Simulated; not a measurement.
```
W N
1.0
     2.97135    0.00000    0.00000
    -1.48567    2.57326    0.00000
     0.00000    0.00000    3.97420
W N
1 2
Direct
  0.66667 0.33333 0.50000
  0.00000 0.00000 0.80951
  0.00000 0.00000 0.19049
```

Space group P-6m2; a structure from a database of computed crystals, not necessarily the ambient phase; changed on purpose from its base cell (shift of N2 along [0 0 1], its symmetry partners moved alike: -0.034 A in the relaxed cell; volume per atom at fixed shape 10.1290); not relaxed (largest force 1.2 eV/Å); computed pressure about −13 GPa in this cell.

Theory: DFT PBE, scalar-relativistic, plane waves, PAW.

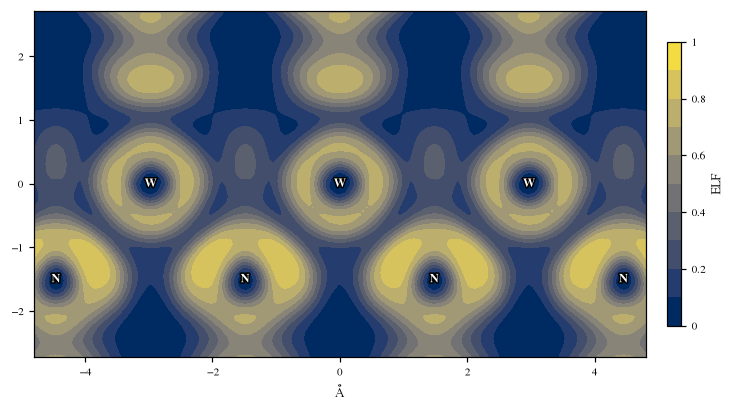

WN2. Electron localisation function on the (011) plane of the conventional cell.

Core electrons are frozen (PAW), and the valence fields are smoothed inside the atomic spheres.

Q: Interpret the plot.

A:
- The section cuts through W and N sites.
- Atoms just off the plane (N, 0.8 Å away) can leave unmarked features too.
- W–N (2.11 Å): the ELF peaks at about 0.85 in the valence shell of N, 0.7 Å from its nucleus, and is about 0.25 at the midpoint.
- W–W (2.97 Å): the ELF is about 0.30 at the midpoint: no shared electron pair shows on this line.
- The features right at W lie inside the PAW spheres, where the map follows smoothed inner orbitals and isn't to be read closely.

Q: Does the calculation give a band gap?

A: It is gapped, with a Kohn–Sham gap of 0.84 eV at the computed k-points, an upper bound to the gap of this method.

Timing: the PBE single point behind this (3 atoms in its input) took 3.2 s of wall time on one thread of Intel Xeon 6975P-C (Granite Rapids), with a peak memory of 0.42 GiB. Command: `dft run input.yaml --threads 1 --pin off --max-ram 2048MiB --backend cpu --events-out ev --progress --plain --runs-dir out`. The host was shared with other jobs. The program was a development build.
